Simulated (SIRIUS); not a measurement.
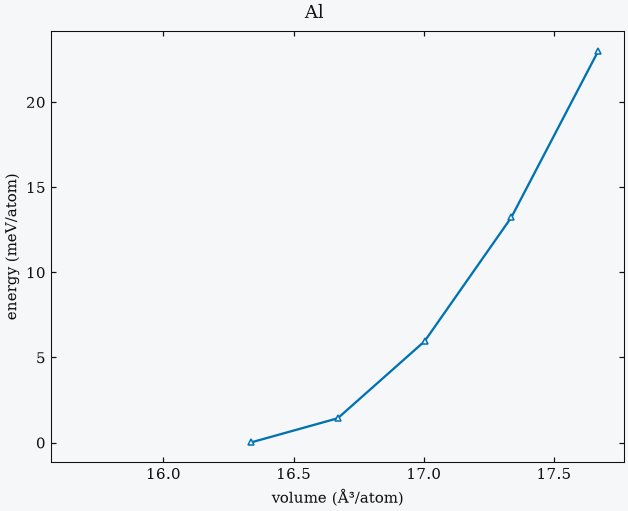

Plotted: energy against volume for Al, space group P6_3/mmc (No. 194).

Cell as given: a = 2.812 Å, b = 2.812 Å, c = 4.867 Å, α = 90.00°, β = 90.00°, γ = 120.00°; 2 atoms.

Computed with SIRIUS 7.10.0: plane-wave DFT, no spin polarisation; energies at scaled volumes of the given cell, shape and fractions fixed, counted from the fit's minimum, third-order Birch-Murnaghan fit. Level: PBEsol.

- k mesh: 11×11×6
- occupations: Fermi–Dirac
- smearing width: 0.05 eV
- potentials: dojo sr pbesol 0.4.1 standard
- wave cutoff: 557.3 eV
- density cutoff: 2229 eV

The points at volume 15.67 Å³/atom and 16.00 Å³/atom are left out of the plot. What values does the calculation give there?

```json
{"volume (Å³/atom)": "15.67", "energy (meV/atom)": "7.89"}
{"volume (Å³/atom)": "16.00", "energy (meV/atom)": "2.03"}
```

Caveats: the atomic fractions, and in a volume scan the shape, are frozen while scaling, which makes layered, chain and framework solids too stiff.

Time and hardware: the PBEsol equation of state behind this (2 atoms in its input) took 68 s of wall time on one thread of Arm Neoverse V2. The host was shared with other jobs.
